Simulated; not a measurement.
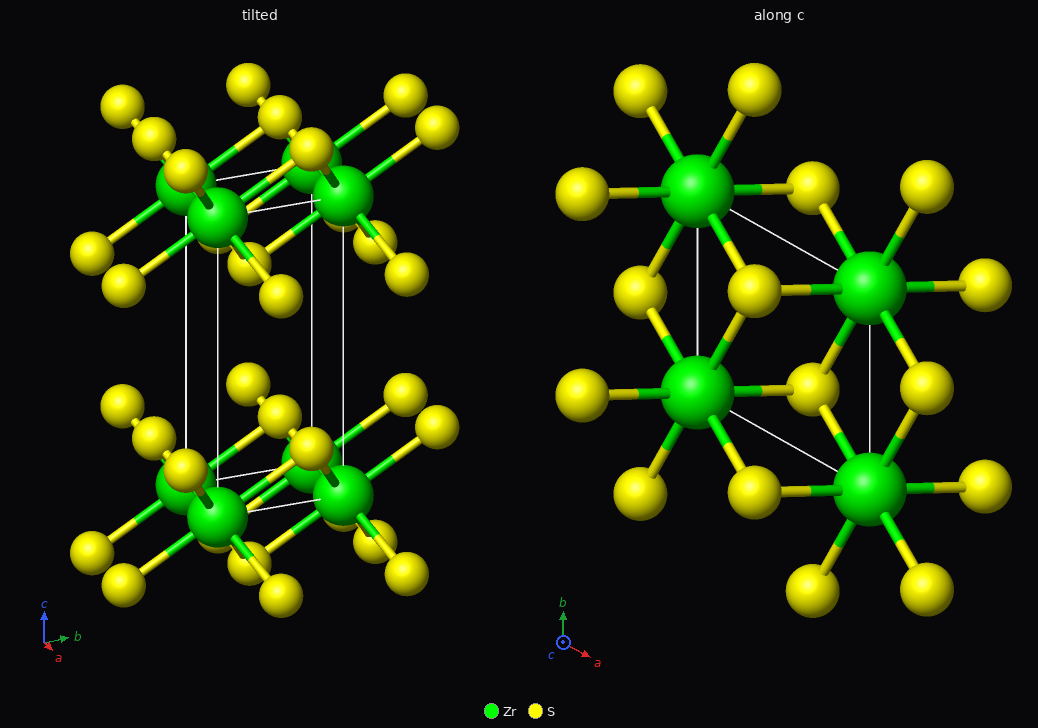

Ball-and-stick representation of a periodic structure, projected slightly off an axis and along the c axis. The wireframe shows the unit cell. Some neighbours outside the box are added.

ZrS₂, a = 3.61 Å, b = 3.68 Å, c = 6.79 Å, α = 90.00°, β = 90.00°, γ = 119.38°.

Results below were computed with DFT PBE, scalar-relativistic, plane waves, PAW; the settings were 420 eV cutoff, k-points on a 12×12×4 grid, Gaussian smearing of 0.02 eV, no spin polarisation.

### What is the band gap, if any?

A semiconductor at this level, with a gap of 0.94 eV on the k-mesh (the true edges may lie between mesh points, so the gap can be somewhat smaller).

The structure was taken from a structure listed in the Materials Project. It was relaxed with the program, DFT PBE, scalar-relativistic, plane waves, PAW under a constraint or pressure on the cell, so some stress remains.

The PBE cell relaxation behind this (3 atoms in its input) took 2.9 min on one thread of Intel Xeon Platinum 8259CL (Skylake/Cascade Lake), with a peak memory of 0.67 GiB. The host was shared with other jobs. The program was a development build.
